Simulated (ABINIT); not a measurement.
# Dielectric calculation of Li$_{3}$ClO (part 1 of 3)

Li$_{3}$ClO (Pm-3m, 5 atoms in the cell), computed with Kohn-Sham DFT of a periodic cell, PBEsol, PseudoDojo NC SR PBEsol v0.4.1 standard, no spin polarisation (ABINIT 10.8.3).

The structure derives from a Materials Project entry.

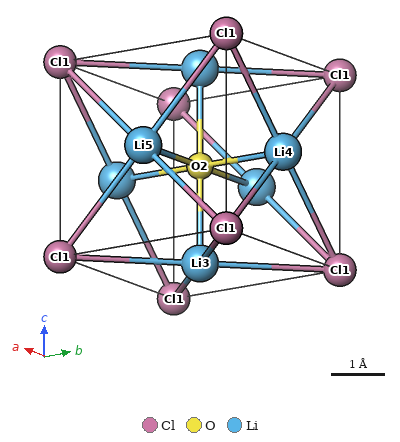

Figure 1. The structure as given in the input (ball-and-stick view of the cell of the calculation, seen at an oblique angle; atoms are numbered from 1 in the order of the input). An atom can appear more than once, as a periodic image.

### Summary

- outcome: converged
- space group (tolerance 0.01 Å): Pm-3m (221)
- electrons treated: 22
- free energy: −1484.7539 eV
- pressure: 0.00 GPa
- largest force (length of the vector): under 0.001 eV/Å
- ε∞ (xx, yy, zz): 3.23, 3.23, 3.23
- Born charges (mean of the diagonal): O2 (−2.03 e); Cl1 (−1.26 e); all 3 Li atoms (1.10 e)
- hardware: 1 thread of AMD EPYC (Zen 5), 32 GiB of memory available, shared host
- wall time: 5.5 min
- peak memory: 0.37 GiB

### Input
```
# Datasets
ndtset 3

# Pseudopotentials
pp_dirpath "./"
pseudos "Cl.upf, O.upf, Li.upf"

# Structure
acell 3*1.0
rprim
     7.2521538549     0.0000000000     0.0000000000
     0.0000000000     7.2521538549     0.0000000000
     0.0000000000     0.0000000000     7.2521538549
ntypat 3
znucl 17 8 3
natom 5
typat 1 2 3 3 3
chkprim 0
chksymtnons 0
tolsym 1.0e-6
xred
            0.0            0.0            0.0
            1/2            1/2            1/2
            1/2            1/2            0.0
            1/2            0.0            1/2
            0.0            1/2            1/2

# Plane-wave basis
ecut 42.0
ecutsm 0.5

# k points
ngkpt 6 6 6
nshiftk 1
shiftk 0.5 0.5 0.5

# Exchange and correlation
ixc -116133

# Bands and occupations
nband 11
occopt 1

# SCF cycle
nstep 80
diemac 6.0

# Output
prteig 0
prtebands 0
prtwf 0
prtden 0
prtpot 0

# Dataset 1: ground state
kptopt1 1
tolvrs1 1.0e-15
prtwf1 1

# Dataset 2: derivatives of the wave functions by k
iscf2 -3
rfelfd2 2
rfdir2 1 1 1
getwfk2 1
kptopt2 2
nqpt2 1
qpt2 0.0 0.0 0.0
tolwfr2 1.0e-18
prtwf2 1

# Dataset 3: response at q = 0 to electric field
rfelfd3 3
rfdir3 1 1 1
getwfk3 1
getddk3 2
kptopt3 2
nqpt3 1
qpt3 0.0 0.0 0.0
tolvrs3 1.0e-9
```

### File mrgddb.in
```
merged_DDB
Li3ClO
2
runo_DS1_DDB
runo_DS3_DDB
```

### File anaddb.abi
```
ddb_filepath "merged_DDB"
output_file "anaddb.abo"
outdata_prefix "ana"
asr 2
chneut 1
dipdip 1
dieflag 2
enunit 0
```

Run as:
```bash
abinit run.abi > log 2>&1
mrgddb < mrgddb.in > mrgddb.log 2>&1
anaddb anaddb.abi > anaddb.log 2>&1
```

### Log
```
.Version 10.8.3 of ABINIT
 DATASET    1 : space group Pm -3 m (#221); Bravais cP (primitive cubic)
================================================================================
 Values of the parameters that define the memory need for DATASET  1.
     intxc =       0    ionmov =       0      iscf =       7    lmnmax =       6
     lnmax =       6     mgfft =      45  mpssoang =       3    mqgrid =    3001
     natom =       5  nloc_mem =       1    nspden =       1   nspinor =       1
    nsppol =       1      nsym =      48    n1xccc =    2501    ntypat =       3
    occopt =       1   xclevel =       2
       mpw =        4967          nfft =       91125          nkpt =          10
================================================================================
================================================================================

 DATASET    2 : space group Pm -3 m (#221); Bravais cP (primitive cubic)
================================================================================
 Values of the parameters that define the memory need for DATASET  2 (RF).
     intxc =       0      iscf =      -3    lmnmax =       6     lnmax =       6
     mgfft =      45  mpssoang =       3    mqgrid =    3001     natom =       5
  nloc_mem =       1    nspden =       1   nspinor =       1    nsppol =       1
      nsym =      48    n1xccc =    2501    ntypat =       3    occopt =       1
   xclevel =       2
      nfft =       91125          nkpt =         108
================================================================================
================================================================================

 DATASET    3 : space group Pm -3 m (#221); Bravais cP (primitive cubic)
================================================================================
 Values of the parameters that define the memory need for DATASET  3 (RF).
     intxc =       0      iscf =       7    lmnmax =       6     lnmax =       6
     mgfft =      45  mpssoang =       3    mqgrid =    3001     natom =       5
  nloc_mem =       1    nspden =       1   nspinor =       1    nsppol =       1
      nsym =      48    n1xccc =    2501    ntypat =       3    occopt =       1
   xclevel =       2
      nfft =       91125          nkpt =         108
================================================================================
================================================================================

--------------------------------------------------------------------------------
------------- Echo of variables that govern the present computation ------------
--------------------------------------------------------------------------------
 -outvars: echo values of preprocessed input variables --------
            acell      1.0000000000E+00  1.0000000000E+00  1.0000000000E+00 Bohr
              amu      3.54527000E+01  1.59994000E+01  6.94100000E+00
          chkprim           0
      chksymtnons           0
           diemac      6.00000000E+00
             ecut      4.20000000E+01 Hartree
           ecutsm      5.00000000E-01 Hartree
           getddk1          0
           getddk2          0
           getddk3          2
           getwfk1          0
           getwfk2          1
           getwfk3          1
             iscf1          7
             iscf2         -3
             iscf3          7
              ixc     -116133
           jdtset        1    2    3
                       outvar_i_n : Printing only first  50 k-points.
           kptopt1          1
           kptopt2          2
           kptopt3          2
         kptrlatt        6    0    0      0    6    0      0    0    6
          kptrlen      4.35129231E+01
            natom           5
            nband1         11
            nband2         11
            nband3         11
           ndtset           3
            ngfft          45      45      45
             nkpt1         10
             nkpt2        108
             nkpt3        108
             nqpt1          0
             nqpt2          1
             nqpt3          1
            nstep          80
             nsym          48
           ntypat           3
        optdriver1          0
        optdriver2          1
        optdriver3          1
           prtden           0
        prtebands           0
           prteig           0
            prtwf1          1
            prtwf2          1
            prtwf3          0
           rfelfd1          0
           rfelfd2          2
           rfelfd3          3
            rprim      7.2521538549E+00  0.0000000000E+00  0.0000000000E+00
                       0.0000000000E+00  7.2521538549E+00  0.0000000000E+00
                       0.0000000000E+00  0.0000000000E+00  7.2521538549E+00
           shiftk      5.00000000E-01  5.00000000E-01  5.00000000E-01
          spgroup         221
           tolsym      1.00000000E-06
           tolvrs1     1.00000000E-15
           tolvrs2     0.00000000E+00
           tolvrs3     1.00000000E-09
           tolwfr1     0.00000000E+00
           tolwfr2     1.00000000E-18
           tolwfr3     0.00000000E+00
            typat      1  2  3  3  3
                       outvars : Printing only first  50 k-points.
           xangst      0.0000000000E+00  0.0000000000E+00  0.0000000000E+00
                       1.9188372737E+00  1.9188372737E+00  1.9188372737E+00
                       1.9188372737E+00  1.9188372737E+00  0.0000000000E+00
                       1.9188372737E+00  0.0000000000E+00  1.9188372737E+00
                       0.0000000000E+00  1.9188372737E+00  1.9188372737E+00
            xcart      0.0000000000E+00  0.0000000000E+00  0.0000000000E+00
                       3.6260769275E+00  3.6260769275E+00  3.6260769275E+00
                       3.6260769275E+00  3.6260769275E+00  0.0000000000E+00
                       3.6260769275E+00  0.0000000000E+00  3.6260769275E+00
                       0.0000000000E+00  3.6260769275E+00  3.6260769275E+00
             xred      0.0000000000E+00  0.0000000000E+00  0.0000000000E+00
                       5.0000000000E-01  5.0000000000E-01  5.0000000000E-01
                       5.0000000000E-01  5.0000000000E-01  0.0000000000E+00
                       5.0000000000E-01  0.0000000000E+00  5.0000000000E-01
                       0.0000000000E+00  5.0000000000E-01  5.0000000000E-01
            znucl       17.00000    8.00000    3.00000

================================================================================

 chkinp: Checking input parameters for consistency, jdtset=   1.

 chkinp: Checking input parameters for consistency, jdtset=   2.

 chkinp: Checking input parameters for consistency, jdtset=   3.

================================================================================
== DATASET  1 ==================================================================

--- !DatasetInfo
iteration_state: {dtset: 1, }
dimensions: {natom: 5, nkpt: 10, mband: 11, nsppol: 1, nspinor: 1, nspden: 1, mpw: 4967, }
cutoff_energies: {ecut:  42.0, pawecutdg:  -1.0, }
electrons: {nelect:   2.20000000E+01, charge:   0.00000000E+00, occopt:   1.00000000E+00, tsmear:   1.00000000E-02, }
meta: {optdriver: 0, ionmov: 0, optcell: 0, iscf: 7, paral_kgb: 0, }
...

 Real(R)+Recip(G) space primitive vectors, cartesian coordinates (Bohr,Bohr^-1):
 R(1)=  7.2521539  0.0000000  0.0000000  G(1)=  0.1378901  0.0000000  0.0000000
 R(2)=  0.0000000  7.2521539  0.0000000  G(2)=  0.0000000  0.1378901  0.0000000
 R(3)=  0.0000000  0.0000000  7.2521539  G(3)=  0.0000000  0.0000000  0.1378901
 Unit cell volume ucvol=  3.8141786E+02 bohr^3
 Angles (23,13,12)=  9.00000000E+01  9.00000000E+01  9.00000000E+01 degrees

 getcut: wavevector=  0.0000  0.0000  0.0000  ngfft=  45  45  45
         ecut(hartree)=     42.000   => boxcut(ratio)=   2.07968

--- Pseudopotential description ------------------------------------------------
- pspini: atom type   1  psp file is ./Cl.upf
  17.00000   7.00000  180301                  znucl, zion, pspdat
12 -116133 2 -1 1028                          pspcod,pspxc,lmax,lloc,mmax
     nproj     2     2     2

- pspini: atom type   2  psp file is ./O.upf
   8.00000   6.00000  180301                  znucl, zion, pspdat
12 -116133 2 -1 936                           pspcod,pspxc,lmax,lloc,mmax
     nproj     2     2     1

- pspini: atom type   3  psp file is ./Li.upf
   3.00000   3.00000  180301                  znucl, zion, pspdat
12 -116133 1 -1 1944                          pspcod,pspxc,lmax,lloc,mmax
     nproj     2     2     0

   5.06232225E+02                                ecore*ucvol(ha*bohr**3)
--------------------------------------------------------------------------------

================================================================================

--- !BeginCycle
iteration_state: {dtset: 1, }
solver: {iscf: 7, nstep: 80, nline: 4, wfoptalg: 0, }
tolerances: {tolvrs: 1.00E-15, }
...

     iter   Etot(hartree)      deltaE(h)  residm     vres2
 ETOT  1  -54.250505104963    -5.425E+01 2.050E-01 1.597E+03
 ETOT  2  -54.166994889059     8.351E-02 1.619E-03 1.808E+03
 ETOT  3  -54.530598382889    -3.636E-01 3.003E-03 1.984E+02
 ETOT  4  -54.563469873288    -3.287E-02 6.451E-04 2.482E+00
 ETOT  5  -54.563432376189     3.750E-05 3.097E-05 1.459E+00
 ETOT  6  -54.563694465314    -2.621E-04 8.442E-06 4.336E-02
 ETOT  7  -54.563698169538    -3.704E-06 1.918E-07 1.901E-03
 ETOT  8  -54.563698406311    -2.368E-07 1.734E-08 1.573E-04
 ETOT  9  -54.563698421571    -1.526E-08 9.637E-10 9.806E-07
 ETOT 10  -54.563698421808    -2.361E-10 1.941E-12 6.978E-09
 ETOT 11  -54.563698421809    -1.883E-12 4.811E-14 2.399E-11
 ETOT 12  -54.563698421810    -1.421E-13 3.432E-16 4.069E-11
 ETOT 13  -54.563698421809     6.111E-13 2.313E-16 8.036E-14
 ETOT 14  -54.563698421810    -5.187E-13 4.684E-19 6.708E-15
 ETOT 15  -54.563698421809     3.197E-13 1.182E-20 8.332E-16

 At SCF step   15       vres2   =  8.33E-16 < tolvrs=  1.00E-15 =>converged.

 Cartesian components of stress tensor (hartree/bohr^3)
  sigma(1 1)=  8.34665650E-08  sigma(3 2)=  0.00000000E+00
  sigma(2 2)=  8.34665650E-08  sigma(3 1)=  0.00000000E+00
  sigma(3 3)=  8.34665650E-08  sigma(2 1)=  0.00000000E+00

--- !ResultsGS
iteration_state: {dtset: 1, }
comment   : Summary of ground state results
lattice_vectors:
- [  7.2521539,   0.0000000,   0.0000000, ]
- [  0.0000000,   7.2521539,   0.0000000, ]
- [  0.0000000,   0.0000000,   7.2521539, ]
lattice_lengths: [   7.25215,    7.25215,    7.25215, ]
lattice_angles: [ 90.000,  90.000,  90.000, ] # degrees, (23, 13, 12)
lattice_volume:   3.8141786E+02
convergence: {deltae:  3.197E-13, res2:  8.332E-16, residm:  1.182E-20, diffor: null, }
etotal    :  -5.45636984E+01
entropy   :   0.00000000E+00
fermie    :   5.69937083E-02
cartesian_stress_tensor: # hartree/bohr^3
- [  8.34665650E-08,   0.00000000E+00,   0.00000000E+00, ]
- [  0.00000000E+00,   8.34665650E-08,   0.00000000E+00, ]
- [  0.00000000E+00,   0.00000000E+00,   8.34665650E-08, ]
pressure_GPa:  -2.4557E-03
xred      :
- [  0.0000E+00,   0.0000E+00,   0.0000E+00, Cl]
- [  5.0000E-01,   5.0000E-01,   5.0000E-01,  O]
- [  5.0000E-01,   5.0000E-01,   0.0000E+00, Li]
- [  5.0000E-01,   0.0000E+00,   5.0000E-01, Li]
- [  0.0000E+00,   5.0000E-01,   5.0000E-01, Li]
cartesian_forces: # hartree/bohr
- [ -0.00000000E+00,  -0.00000000E+00,  -0.00000000E+00, ]
- [ -0.00000000E+00,  -0.00000000E+00,  -0.00000000E+00, ]
- [ -0.00000000E+00,  -0.00000000E+00,  -0.00000000E+00, ]
- [ -0.00000000E+00,  -0.00000000E+00,  -0.00000000E+00, ]
- [ -0.00000000E+00,  -0.00000000E+00,  -0.00000000E+00, ]
force_length_stats: {min:   0.00000000E+00, max:   0.00000000E+00, mean:   0.00000000E+00, }
...

 Integrated electronic density in atomic spheres:
 ------------------------------------------------
 Atom  Sphere_radius  Integrated_density
    1        2.00000          5.11177882
    2        2.00000          6.20801116
    3        2.00000          2.35460818
    4        2.00000          2.35460818
    5        2.00000          2.35460818
================================================================================

 ----iterations are completed or convergence reached----

 Mean square residual over all n,k,spin=   36.755E-22; max=  11.815E-21
 reduced coordinates (array xred) for    5 atoms
       0.000000000000      0.000000000000      0.000000000000
       0.500000000000      0.500000000000      0.500000000000
       0.500000000000      0.500000000000      0.000000000000
       0.500000000000      0.000000000000      0.500000000000
       0.000000000000      0.500000000000      0.500000000000
 rms dE/dt=  0.0000E+00; max dE/dt=  0.0000E+00; dE/dt below (all hartree)
    1       0.000000000000      0.000000000000      0.000000000000
    2       0.000000000000      0.000000000000      0.000000000000
    3       0.000000000000      0.000000000000      0.000000000000
    4       0.000000000000      0.000000000000      0.000000000000
    5       0.000000000000      0.000000000000      0.000000000000

 cartesian coordinates (angstrom) at end:
    1      0.00000000000000     0.00000000000000     0.00000000000000
    2      1.91883727368595     1.91883727368595     1.91883727368595
    3      1.91883727368595     1.91883727368595     0.00000000000000
    4      1.91883727368595     0.00000000000000     1.91883727368595
    5      0.00000000000000     1.91883727368595     1.91883727368595

 cartesian forces (hartree/bohr) at end:
    1     -0.00000000000000    -0.00000000000000    -0.00000000000000
    2     -0.00000000000000    -0.00000000000000    -0.00000000000000
    3     -0.00000000000000    -0.00000000000000    -0.00000000000000
    4     -0.00000000000000    -0.00000000000000    -0.00000000000000
    5     -0.00000000000000    -0.00000000000000    -0.00000000000000
 frms,max,avg= 0.0000000E+00 0.0000000E+00   0.000E+00  0.000E+00  0.000E+00 h/b

 cartesian forces (eV/Angstrom) at end:
    1     -0.00000000000000    -0.00000000000000    -0.00000000000000
    2     -0.00000000000000    -0.00000000000000    -0.00000000000000
    3     -0.00000000000000    -0.00000000000000    -0.00000000000000
    4     -0.00000000000000    -0.00000000000000    -0.00000000000000
    5     -0.00000000000000    -0.00000000000000    -0.00000000000000
 frms,max,avg= 0.0000000E+00 0.0000000E+00   0.000E+00  0.000E+00  0.000E+00 e/A
 length scales=  1.000000000000  1.000000000000  1.000000000000 bohr
              =  0.529177210544  0.529177210544  0.529177210544 angstroms
 Fermi (or HOMO) energy (hartree) =   0.05699   Average Vxc (hartree)=  -0.34952
 Eigenvalues (hartree) for nkpt=  10  k points:
 kpt#   1, nband= 11, wtk=  0.03704, kpt=  0.0833  0.0833  0.0833 (reduced coord)
  -1.51085   -1.50793   -1.50793   -0.49520   -0.46311   -0.05610   -0.05610   -0.04805
   0.02904    0.04030    0.04030
 prteigrs : prtvol=0 or 1, do not print more k-points.

--- !EnergyTerms
iteration_state     : {dtset: 1, }
comment             : Components of total free energy in Hartree
kinetic             :  3.24009799272281E+01
hartree             :  1.17861271214047E+01
xc                  : -1.36345629329650E+01
Ewald energy        : -3.44969586833572E+01
psp_core            :  1.32723785525975E+00
local_psp           : -3.80390182732435E+01
non_local_psp       : -1.39075034361361E+01
total_energy        : -5.45636984218092E+01
total_energy_eV     : -1.48475387276507E+03
band_energy         : -1.11239860477024E+01
...

 Cartesian components of stress tensor (hartree/bohr^3)
  sigma(1 1)=  8.34665650E-08  sigma(3 2)=  0.00000000E+00
  sigma(2 2)=  8.34665650E-08  sigma(3 1)=  0.00000000E+00
  sigma(3 3)=  8.34665650E-08  sigma(2 1)=  0.00000000E+00

-Cartesian components of stress tensor (GPa)         [Pressure= -2.4557E-03 GPa]
- sigma(1 1)=  2.45567113E-03  sigma(3 2)=  0.00000000E+00
- sigma(2 2)=  2.45567113E-03  sigma(3 1)=  0.00000000E+00
- sigma(3 3)=  2.45567113E-03  sigma(2 1)=  0.00000000E+00

================================================================================
== DATASET  2 ==================================================================
```
